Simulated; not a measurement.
System: ZnSe.

```
Zn Se
1.0
     5.66760   -2.83380   -2.83380
     0.00000    2.83380   -2.83380
     0.00000    2.83380    2.83380
Zn Se
2 2
Direct
  0.50000 0.50000 0.00000
  0.00000 0.00000 0.00000
  0.75000 0.00000 0.19386
  0.25000 0.50000 0.19386
```

Space group Cm; changed on purpose from its base cell (all Se atoms moved +0.225 Å, as atom 2 towards its neighbour atom 2 (Se) at 4.008 A); not relaxed (largest force 1.3 eV/Å); computed pressure about −2 GPa in this cell.

These are results of DFT LDA, scalar-relativistic, plane waves, PAW, not measurements.

**Predict the valence pseudo-density and electron localisation function between the atoms.**

Zn–Se (2.27 Å): ρ is about 0.62 e/Å³ halfway; the ELF is about 0.60 at the midpoint.

**Does the calculation give a band gap?**

It is gapped, with a Kohn–Sham gap of 0.89 eV at the computed k-points, an upper bound to the gap of this method.

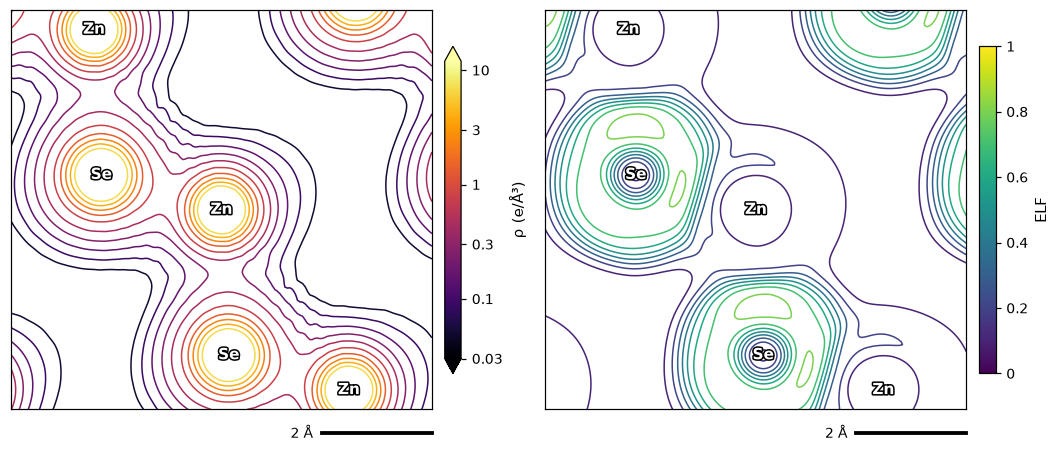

Computed valence pseudo-density and electron localisation function on the (010) plane of the conventional cell, in this order. 

The density is the valence pseudo-density of a PAW calculation; it isn't the true density close to the nuclei.

Time and hardware: the LDA single point behind this (2 atoms in its input) needed 14 s on one thread of Arm Neoverse V2, with a peak memory of 0.41 GiB. Command: `dft run input.yaml --threads 1 --pin off --max-ram 2560MiB --backend cpu --events-out ev --progress --plain --runs-dir out`. The host was shared with other jobs. The program was a development build.
